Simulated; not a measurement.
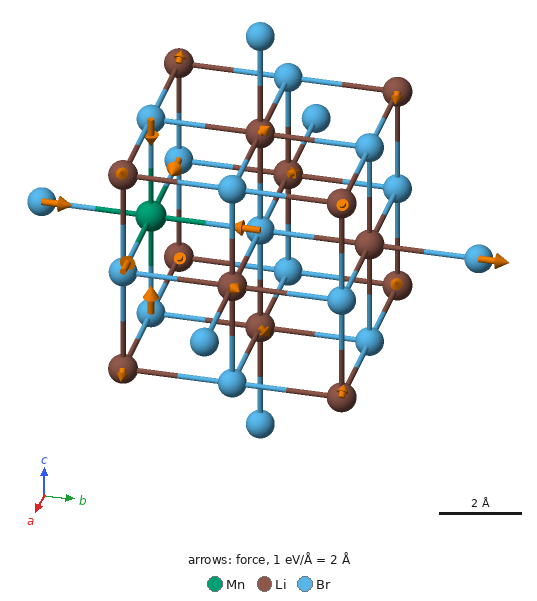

Starting geometry of a defect cell of composition Li₁₅MnBr₁₆ (cell charge +1) with the computed forces as orange arrows. Style: ball-and-stick. Shown: the atoms within 5.8 Å of the atom that moves most (axes of the conventional cell (2 times the calculation's cell)), from a free direction. Lengths and directions refer to the drawn axes.

Case: Mn on a Li site (a), charge +1, atoms relaxed at the host's cell.

Level of theory: DFT PBE, scalar-relativistic, plane waves, PAW.

Input file:
```yaml
crystal:
  lattice:
    - [5.5088933364, -5.5088933364, -5.5088933364]
    - [-5.5088933364, -5.5088933364, 5.5088933364]
    - [-5.5088933364, 5.5088933364, -5.5088933364]
  atoms:
    - { symbol: Mn, position: [0.25, 0.25, 0.5], spin: 4.0 }
    - { symbol: Li, position: [0.25, 0.5, 0.25] }
    - { symbol: Li, position: [0.25, 0.75, 0.0] }
    - { symbol: Li, position: [0.0, 0.25, 0.75] }
    - { symbol: Li, position: [0.25, 0.0, 0.75] }
    - { symbol: Li, position: [0.0, 0.5, 0.5] }
    - { symbol: Li, position: [0.0, 0.75, 0.25] }
    - { symbol: Li, position: [0.75, 0.25, 0.0] }
    - { symbol: Li, position: [1.0, 1.0, 1.0] }
    - { symbol: Li, position: [0.75, 0.5, 0.75] }
    - { symbol: Li, position: [0.75, 0.75, 0.5] }
    - { symbol: Li, position: [0.5, 0.25, 0.25] }
    - { symbol: Li, position: [0.75, 0.0, 0.25] }
    - { symbol: Li, position: [0.5, 0.5, 0.0] }
    - { symbol: Li, position: [0.5, 0.75, 0.75] }
    - { symbol: Li, position: [0.5, 0.0, 0.5] }
    - { symbol: Br, position: [0.25, 0.5, 0.75] }
    - { symbol: Br, position: [0.25, 0.75, 0.5] }
    - { symbol: Br, position: [0.25, 0.0, 0.25] }
    - { symbol: Br, position: [0.0, 0.5, 0.0] }
    - { symbol: Br, position: [0.25, 0.25, 0.0] }
    - { symbol: Br, position: [0.0, 0.75, 0.75] }
    - { symbol: Br, position: [0.0, 0.0, 0.5] }
    - { symbol: Br, position: [0.75, 0.5, 0.25] }
    - { symbol: Br, position: [0.0, 0.25, 0.25] }
    - { symbol: Br, position: [0.75, 0.75, 0.0] }
    - { symbol: Br, position: [0.75, 0.0, 0.75] }
    - { symbol: Br, position: [0.5, 0.5, 0.5] }
    - { symbol: Br, position: [0.75, 0.25, 0.5] }
    - { symbol: Br, position: [0.5, 0.75, 0.25] }
    - { symbol: Br, position: [0.5, 0.0, 0.0] }
    - { symbol: Br, position: [0.5, 0.25, 0.75] }
  host:
    lattice:
      - [0.0, 2.7544466682, 2.7544466682]
      - [2.7544466682, 0.0, 2.7544466682]
      - [2.7544466682, 2.7544466682, 0.0]
    atoms:
      - { symbol: Li, position: [0.0, 0.0, 0.0] }
      - { symbol: Br, position: [0.5, 0.5, 0.5] }
total_charge: 1
basis:
  ecutwfc: 420
  xc_grid: 2
kpoints:
  mp_grid: { grid: [2, 2, 2], shift: [0.5, 0.5, 0.5] }
hamiltonian:
  xc: pbe
scf:
  occupations: { method: gaussian, width: 0.01 }
output:
  forces: true
  stress: false
  eigenvalues: true
  populations: true
  charged_corrections:
    defect_position: [0.25, 0.25, 0.5]
    epsilon: [[17.5523, 0.0, 0.0], [0.0, 17.5523, 0.0], [0.0, 0.0, 17.5523]]
  write_density: true
  write_potential: true
  elf: true
  volumetric_format: npy
magnetization:
  spin_polarized: true
relax:
  adjacent_minimum: "off"
  f_tol: 0.025
  max_steps: 45
```

Run as
```bash
dft run input.yaml --threads 4 --pin off --max-ram 6144MiB --backend cpu --events-out ev --progress --plain --runs-dir out
```

Question: Is this structure relaxed? If not, where do the atoms go?

Answer: It isn't relaxed: the largest force vector, on Br atoms, is 0.39 eV/Å. The atoms end up moving mostly along the starting forces (cosine between the two patterns 0.92). Over 2 accepted moves (3 points after the start) the energy falls by 0.138 eV per cell of the calculation. The largest force component goes from 0.39 to 0.006 eV/Å. The line search rejected the trial step at point 1 of the run, counted from 0. The largest moves, 0.063 Å, are those of 18 atoms (Li2, Li4, Li5, Li6 and others). Br23 goes along −b. By element the largest moves are Br 0.063 Å, Li 0.062 Å. Mn stays in place. The cell doesn't change. Among the contacts that change: Li11–Br23 2.754 → 2.817 Å, Mn1–Br17 2.754 → 2.691 Å, Li13–Br23 2.754 → 2.800 Å, Li13–Br30 2.754 → 2.711 Å. Among the angles between lasting bonds that change: Br23–Li5–Br32 90.0° → 85.6°, Li4–Br23–Li7 180.0° → 175.6°, Br18–Li5–Br21 180.0° → 177.4°. The run took 64 s on 4 threads of Arm Neoverse V1, on a shared host, peak memory 1.9 GiB.

Limits of the set-up: the cell is charged, on a uniform background, and energies carry no finite-size correction.
